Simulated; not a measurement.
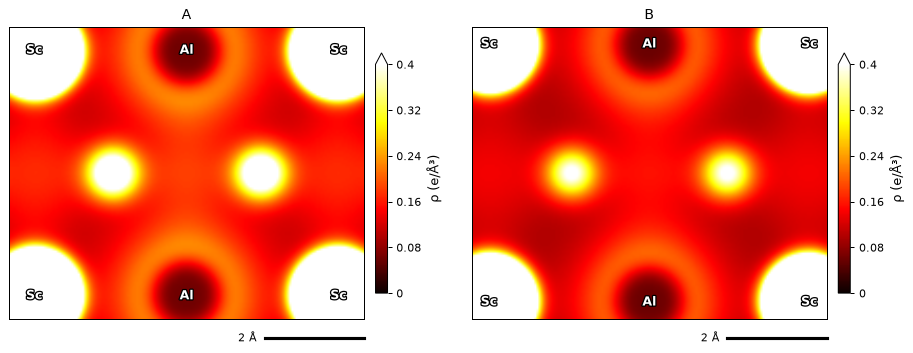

Sc$_{3}$Al. The valence charge density (pseudo) of two cells that differ in size, on the (100) plane of each (indices in the axes of the calculation cell), at one length scale and on one colour scale: B has 23.1 Å³ an atom and A 19.8.

Space group P6₃/mmc; a cell that goes back to a database of computed crystals (as listed there, or changed since), not necessarily the ambient phase; spin-polarised.

Theory: DFT r2SCAN, scalar-relativistic, plane waves, PAW.

The larger cell:

```cif
data_structure
_symmetry_space_group_name_H-M 'P 1'
_symmetry_Int_Tables_number 1
_cell_length_a 6.4246
_cell_length_b 6.4246
_cell_length_c 5.1745
_cell_angle_alpha 90.000
_cell_angle_beta 90.000
_cell_angle_gamma 120.000
_cell_volume 184.96
loop_
_atom_site_label
_atom_site_type_symbol
_atom_site_fract_x
_atom_site_fract_y
_atom_site_fract_z
_atom_site_occupancy
Sc1 Sc 0.82870 0.17130 0.75000 1
Sc2 Sc 0.34261 0.17130 0.75000 1
Sc3 Sc 0.82870 0.65739 0.75000 1
Sc4 Sc 0.17130 0.82870 0.25000 1
Sc5 Sc 0.65739 0.82870 0.25000 1
Sc6 Sc 0.17130 0.34261 0.25000 1
Al1 Al 0.66667 0.33333 0.25000 1
Al2 Al 0.33333 0.66667 0.75000 1
```

The smaller cell: a = 6.102 Å, b = 6.102 Å, c = 4.925 Å, α = 90.00°, β = 90.00°, γ = 120.00°.

> What does the compression do to the bonding and the properties?

From the larger cell to the smaller, one Sc–Al contact goes from 3.21 to 3.05 Å, and the density at its midpoint from 0.14 to 0.17 e/Å³; the pressure goes from −3.6 to 8 GPa.

Run times: of two timed runs behind this (r2SCAN fixed-volume relaxation; inputs of 8 atoms), the shorter took 2.2 min of wall time and the longer 3.4 min, on 2 threads of Intel Xeon Platinum 8259CL (Skylake/Cascade Lake). Launch command: `dft run input.yaml --threads 2 --pin off --max-ram 5120MiB --backend cpu --events-out ev --progress --plain --runs-dir out`. The hosts were shared, and the program was a development build.
